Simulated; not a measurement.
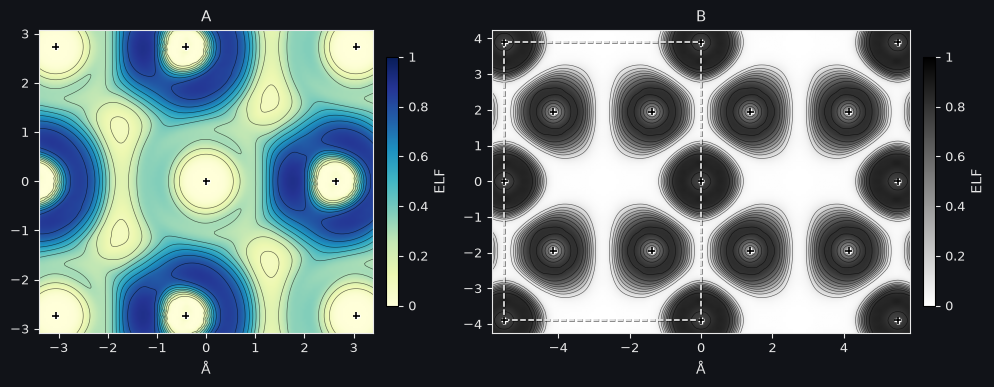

The electron localisation function of 2 systems, each on a plane through atoms (crosses mark nuclei in the plane).

Computed with DFT PBE, scalar-relativistic, plane waves, PAW.

System 1: CaF$_{2}$, the (011) plane of the conventional cell. Space group Fm-3m.

```cif
data_structure
_symmetry_space_group_name_H-M 'P 1'
_symmetry_Int_Tables_number 1
_cell_length_a 5.5104
_cell_length_b 5.5104
_cell_length_c 5.5104
_cell_angle_alpha 90.000
_cell_angle_beta 90.000
_cell_angle_gamma 90.000
_cell_volume 167.32
loop_
_atom_site_label
_atom_site_type_symbol
_atom_site_fract_x
_atom_site_fract_y
_atom_site_fract_z
_atom_site_occupancy
Ca1 Ca 0.00000 0.00000 0.00000 1
Ca2 Ca 0.50000 0.50000 0.00000 1
Ca3 Ca 0.50000 0.00000 0.50000 1
Ca4 Ca 0.00000 0.50000 0.50000 1
F1 F 0.25000 0.25000 0.25000 1
F2 F 0.75000 0.75000 0.25000 1
F3 F 0.75000 0.25000 0.75000 1
F4 F 0.25000 0.75000 0.75000 1
F5 F 0.75000 0.25000 0.25000 1
F6 F 0.25000 0.75000 0.25000 1
F7 F 0.25000 0.25000 0.75000 1
F8 F 0.75000 0.75000 0.75000 1
```

System 2: SnP, the (11̄0) plane of the conventional cell. Space group I4mm; computed without spin polarisation.

```xyz
4
Lattice="3.8658 0.0000 0.0000 0.0000 3.8658 0.0000 0.0000 0.0000 6.1044" Properties=species:S:1:pos:R:3 pbc="T T T"
Sn    0.0000    0.0000    6.0933
Sn    1.9329    1.9329    3.0410
P     0.0000    0.0000    2.6239
P     1.9329    1.9329    5.6761
```

Match each panel to its system.

Answer. Panel A is system 2, SnP: the plane holds Sn and P. Sn–P (2.64 Å): the ELF peaks at about 0.90 in the valence shell of P, 0.9 Å from its nucleus, and is about 0.65 at the midpoint. Panel B is system 1, CaF$_{2}$: the plane holds Ca and F. Ca–F (2.39 Å): the ELF is about 0.05 at the midpoint (a closed-shell, largely ionic contact).

Of two timed runs behind this (PBE cell relaxation; inputs of 2 to 3 atoms), the shorter took 2.6 s of wall time and the longer 1.9 min, on 1 to 4 threads of Arm Neoverse V1 or Arm Neoverse V2. Launch command of the longer: `dft run input.yaml --threads 1 --pin off --max-ram 2560MiB --backend cpu --events-out ev --progress --plain --runs-dir out`. The hosts were shared with other jobs. The program was a development build.
